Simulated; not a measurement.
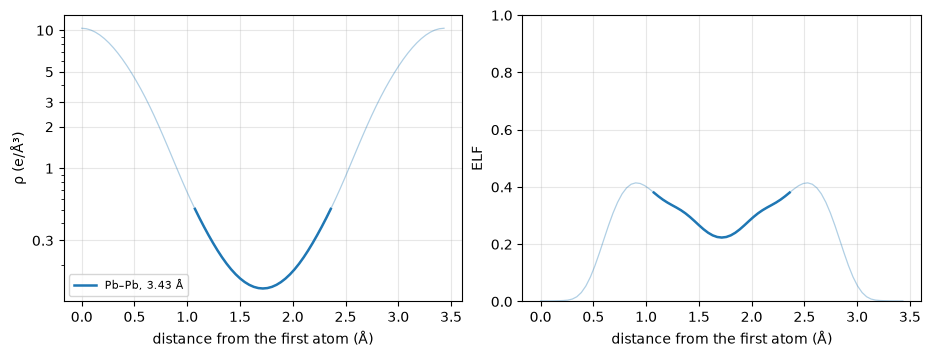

Pb. Valence electron density and ELF along straight lines between neighbouring atoms. Thin, pale parts lie inside the atomic spheres.

Space group Cmcm; computed pressure about 5 GPa in this cell.

Theory: Kohn-Sham DFT of a periodic cell, PBE, built-in PAW.

In a PAW calculation such maps are meaningful between the atoms, not at the nuclei.

What can be read from the curves?

Answer. Pb–Pb (3.43 Å): ρ is about 0.13 e/Å³ halfway; the ELF is about 0.20 at the midpoint: no localised pair shows between them.

Time and hardware: the PBE relaxation behind this (2 atoms in its input) needed 3.4 s of wall time on 2 threads of Arm Neoverse V2, with a peak memory of 0.36 GiB. The host was shared with other jobs. The program was a development build.
